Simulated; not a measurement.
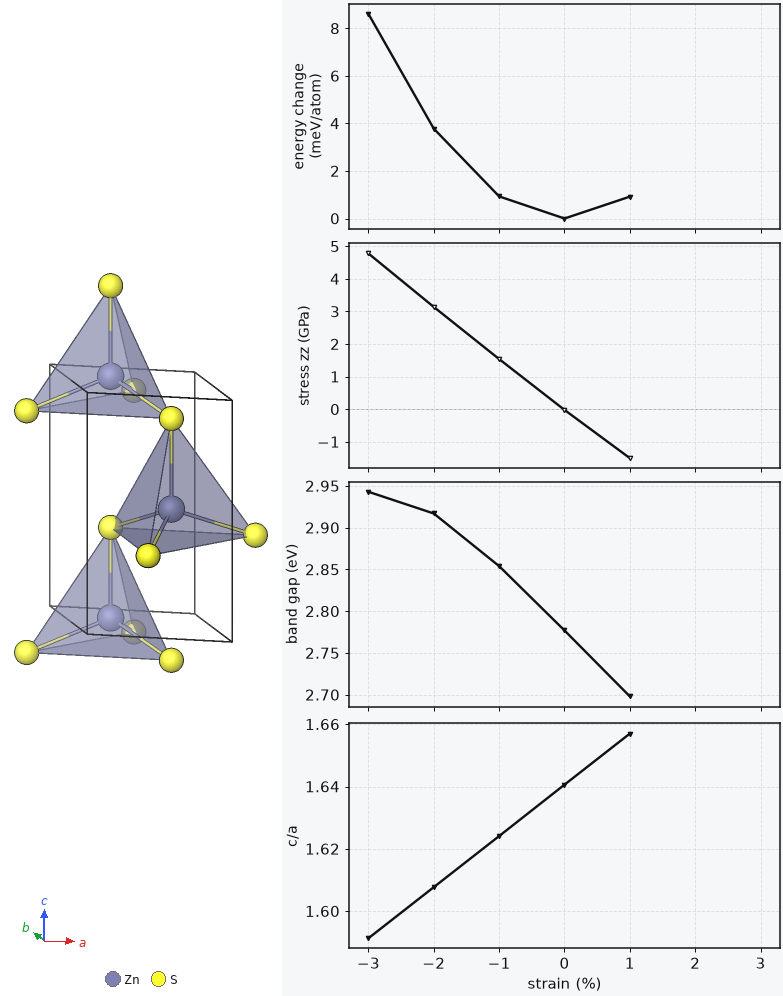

The plot gives the computed energy change, stress zz, band gap and c/a against strain for ZnS, space group P6_3mc (No. 186). The cell is drawn beside the plot.

The given structure:
```yaml
crystal:
  lattice:
    - [3.80652, 0.00000, 0.00000]
    - [-1.90326, 3.29654, 0.00000]
    - [0.00000, 0.00000, 6.24480]
  atoms:
    - { symbol: Zn, position: [0.33333, 0.66667, 0.00034] }
    - { symbol: Zn, position: [0.66667, 0.33333, 0.50034] }
    - { symbol: S, position: [0.33333, 0.66667, 0.37466] }
    - { symbol: S, position: [0.66667, 0.33333, 0.87466] }
```

Calculation: energy, stress and cell of a relaxed crystal along a series of strains, atoms and what the cell freedom names relaxed within the symmetry; stress is positive in compression; plane waves with PAW datasets, Γ-centred k mesh; energies extrapolated to zero smearing. Level: r2SCAN, no spin polarisation.

```csv
setting,value
wave cutoff,500 eV
k mesh,6×6×4
occupations,Gaussian
smearing width,0.02 eV
strain kind,stretch along c with a and b held
cell freedom,"cell held, only c stretched"
```

The points at strain 2 % and 3 % are left out of the plot. What values does the calculation give there?

| strain (%) | energy change (meV/atom) | stress zz (GPa) | band gap (eV) | c/a |
| --- | --- | --- | --- | --- |
| 2 | 3.63 | −2.93 | 2.616 | 1.6734 |
| 3 | 8.06 | −4.30 | 2.533 | 1.6898 |

Wall-clock times with 4 atoms in the input: r2SCAN single point, 10 s; r2SCAN relaxation (6 runs), 32 to 37 s each. They ran on one thread of Arm Neoverse V1. Launch command: `dft run input.yaml --threads 1 --pin off --max-ram 2560MiB --backend cpu --events-out ev --progress --plain --runs-dir out`. The times give a sense of scale, and aren't a controlled comparison. The hosts were shared, and the program was a development build.
